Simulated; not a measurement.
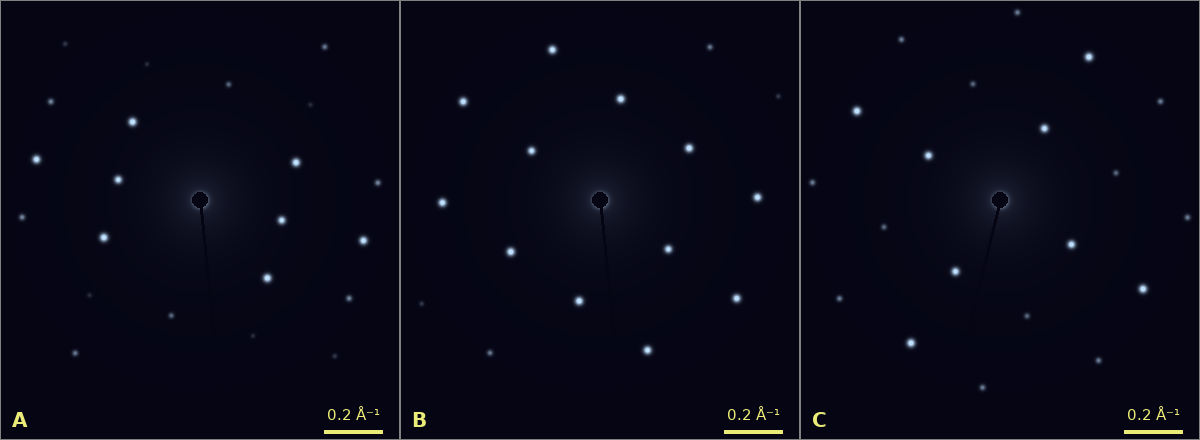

Kinematic zone-axis patterns, calculated for 200 keV electrons with B = 0.5 Å².

All three come from Si, space group Ia-3 (No. 206), a = 6.785 Å. Structure: coordinates from a relaxation with the program, DFT, BLYP, plane waves (420 eV) with PAW, scalar-relativistic.

Question: Assign the zone axes [001], [110], [201] to A, B and C.

Answer: A is [110]: rectangular net of 1 -1 0 (itself extinct) at d = 4.80 Å and 0 0 2 at d = 3.39 Å, at 90.0°. B is [201]: centred rectangular net of 0 2 0 at d = 3.39 Å and 1 1 -2 at d = 2.77 Å, at 65.9°. C is [001]: square net of 2 0 0 at d = 3.39 Å and 0 2 0 at d = 3.39 Å, at 90.0°.

Time and hardware: the BLYP relaxation behind this took 4.3 s of wall time on 4 threads of Intel Xeon Platinum 8259CL (Skylake/Cascade Lake). Shared host; development build.
